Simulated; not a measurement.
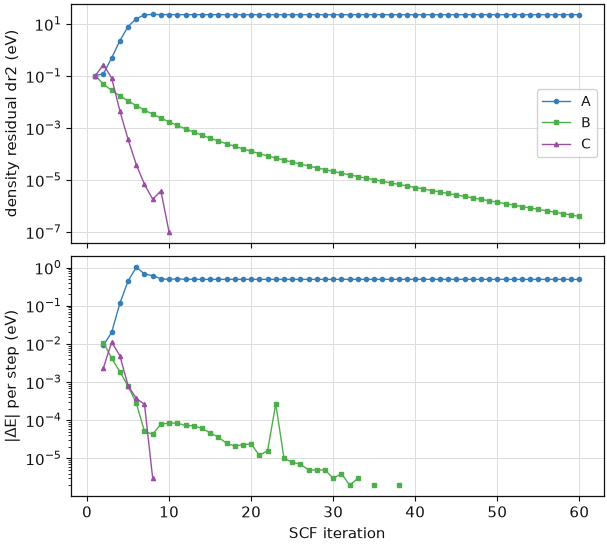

The same cell was run with different SCF settings; each curve is one run.
- system: Ti3O5 (Cmcm, 16 atoms in the cell)
- method: DFT, PBE, PAW, plane waves, scalar-relativistic; cutoff 420 eV, 4×4×2 k-mesh, Fermi–Dirac smearing of 0.03 eV
All start from atomic densities corrected by a trained network.
Iteration limit: 60.

A: linear mixing, beta 0.2, no preconditioner
B: linear mixing, beta 0.2, Kerker
C: Broyden, beta 0.3, history 4, no preconditioner

Question: How did each run end?

Answer: Run C converged in 10 iterations. Run A stopped unconverged after 60 (the residual grew by about 2 orders of magnitude and ended in a two-step oscillation). Run B stopped unconverged after 60 (slow but unfinished convergence).

Time and hardware: 3 timed runs behind this (inputs of 16 atoms; 2 unconverged or failed) lasted 6.7 to 56 s of wall time each, on 2 threads of Arm Neoverse V2. The hosts were shared, so the times are rough. The program was a development build.
